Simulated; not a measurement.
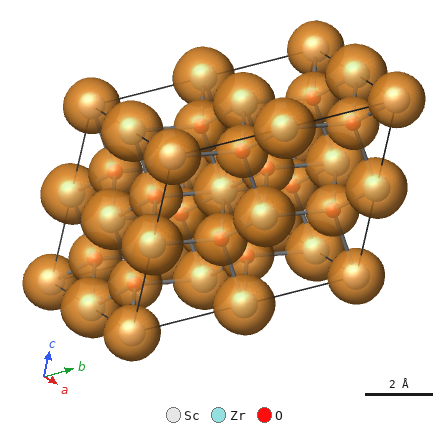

Figure. Zr7ScO16 (cell with a defect). Isosurface of the valence charge density (pseudo) at 0.8 e/Å³ (orange), seen slightly off an axis. Sticks mark near contacts.

Computed pressure about 4 GPa in this cell; the program warned that a starting moment wasn't kept; spin-polarised, but the moments vanished.

All numbers below come from an electronic-structure code, DFT, PBE, plane-wave PAW, default files, scalar-relativistic.

The density is the valence pseudo-density of a PAW calculation; it isn't the true density close to the nuclei.

Input file:

```
crystal:
  lattice:
    - [0.0, 5.0901454116, 5.0901454116]
    - [5.0901454116, 0.0, 5.0901454116]
    - [5.0901454116, 5.0901454116, 0.0]
  atoms:
    - { symbol: Sc, position: [0.0, 0.0, 0.0], spin: 1.0 }
    - { symbol: Zr, position: [0.0, 0.0, 0.5] }
    - { symbol: Zr, position: [0.0, 0.5, 0.0] }
    - { symbol: Zr, position: [0.0, 0.5, 0.5] }
    - { symbol: Zr, position: [0.5, 0.0, 0.0] }
    - { symbol: Zr, position: [0.5, 0.0, 0.5] }
    - { symbol: Zr, position: [0.5, 0.5, 0.0] }
    - { symbol: Zr, position: [0.5, 0.5, 0.5] }
    - { symbol: O, position: [0.125, 0.125, 0.125] }
    - { symbol: O, position: [0.125, 0.125, 0.625] }
    - { symbol: O, position: [0.125, 0.625, 0.125] }
    - { symbol: O, position: [0.125, 0.625, 0.625] }
    - { symbol: O, position: [0.625, 0.125, 0.125] }
    - { symbol: O, position: [0.625, 0.125, 0.625] }
    - { symbol: O, position: [0.625, 0.625, 0.125] }
    - { symbol: O, position: [0.625, 0.625, 0.625] }
    - { symbol: O, position: [0.375, 0.375, 0.375] }
    - { symbol: O, position: [0.375, 0.375, 0.875] }
    - { symbol: O, position: [0.375, 0.875, 0.375] }
    - { symbol: O, position: [0.375, 0.875, 0.875] }
    - { symbol: O, position: [0.875, 0.375, 0.375] }
    - { symbol: O, position: [0.875, 0.375, 0.875] }
    - { symbol: O, position: [0.875, 0.875, 0.375] }
    - { symbol: O, position: [0.875, 0.875, 0.875] }
magnetization:
  spin_polarized: true
kpoints:
  mp_grid: { grid: [3, 3, 3] }
scf:
  occupations: { method: fermi_dirac, width: 0.01 }
hamiltonian:
  xc: pbe
  pseudopotentials: { kind: paw }
output:
  forces: true
  stress: true
  populations: true
  efg:
    quadrupole_moments_barn: { Sc: -0.22, Zr: -0.176, O: -0.02558 }
    contact_densities: true
  write_density: true
  write_potential: true
  elf: true
  volumetric_format: npy
relax:
  f_tol: 0.03
  max_steps: 40
```

Command:

```sh
dft run input.yaml --threads 1 --pin off --max-ram 3072MiB --backend cpu --events-out ev --progress --plain --runs-dir out
```

The fields are those of the relaxed geometry.

Which contacts does the surface bridge?

Answer. At this value the density breaks into separate islands; it holds about 70 % of the electrons treated as valence (semicore included). It bridges none of the near contacts. It is pinched off along the shortest Zr–O (2.19 Å) and Sc–O (2.23 Å) contacts. On the grid the lowest density along these lines, outside the cores, is 0.53 e/Å³ (Zr–O, 2.19 Å) and 0.36 e/Å³ (Sc–O, 2.23 Å).

Timing: the run behind this (24 atoms in its input) needed 80 s (wall time) on one thread (processor not recorded). The program was a development build.
